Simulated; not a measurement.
The coordinates of a crystal:

```cif
data_structure
_symmetry_space_group_name_H-M 'P 1'
_symmetry_Int_Tables_number 1
_cell_length_a 3.6043
_cell_length_b 3.6043
_cell_length_c 5.8562
_cell_angle_alpha 90.000
_cell_angle_beta 90.000
_cell_angle_gamma 90.000
_cell_volume 76.08
loop_
_atom_site_label
_atom_site_type_symbol
_atom_site_fract_x
_atom_site_fract_y
_atom_site_fract_z
_atom_site_occupancy
Hf1 Hf 0.50000 0.50000 0.50000 1
Hf2 Hf 0.00000 0.00000 0.00000 1
O1 O 0.00000 0.50000 0.69325 1
O2 O 0.50000 0.00000 0.80675 1
O3 O 0.50000 0.00000 0.30675 1
O4 O 0.00000 0.50000 0.19325 1
```

Work out the structure from the coordinates.

Answer. Formula: HfO$_{2}$. It is primitive tetragonal, space group P4_2/nmc (No. 137). Atoms per cell: 6 (2 Hf, 4 O). The polyhedra are HfO8 cubes; they share edges. Each Hf has eight O in a distorted cubic arrangement at 2.13 to 2.54 Å. The coordination shell of O holds four Hf in a distorted tetrahedral arrangement at 2.13 to 2.54 Å. Some metal-metal contacts may not be counted. The bonds build a three-dimensional framework.

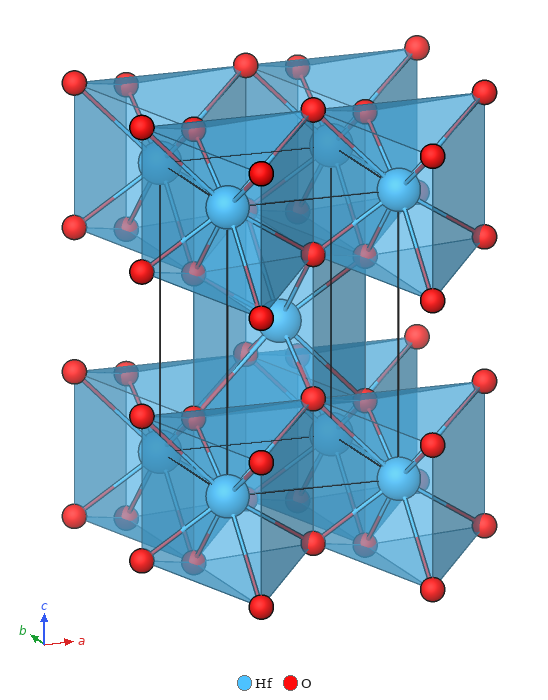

The image is a polyhedral drawing of a crystal, viewed slightly off an axis. Thin lines show the conventional unit cell, with boundary atoms drawn in all their periodic places. Some atoms of the next cells are drawn as well.

It goes back to a structure listed in the Materials Project. The cell was then strained or its atoms displaced on purpose. A calculation with the program used it as input.

At this level of theory the cell isn't at rest (stretched, at -18 GPa and forces up to 1.2 eV/Å), so its distances can differ from those at equilibrium, the more so the softer the solid.

Time and hardware: the PBE single point behind this (6 atoms in its input) took 4.5 s of wall time on one thread of Arm Neoverse V2, with a peak memory of 0.37 GiB. Launch command: `dft run input.yaml --threads 1 --pin off --max-ram 2560MiB --backend cpu --events-out ev --progress --plain --runs-dir out`. The host was shared with other jobs. The program was a development build.
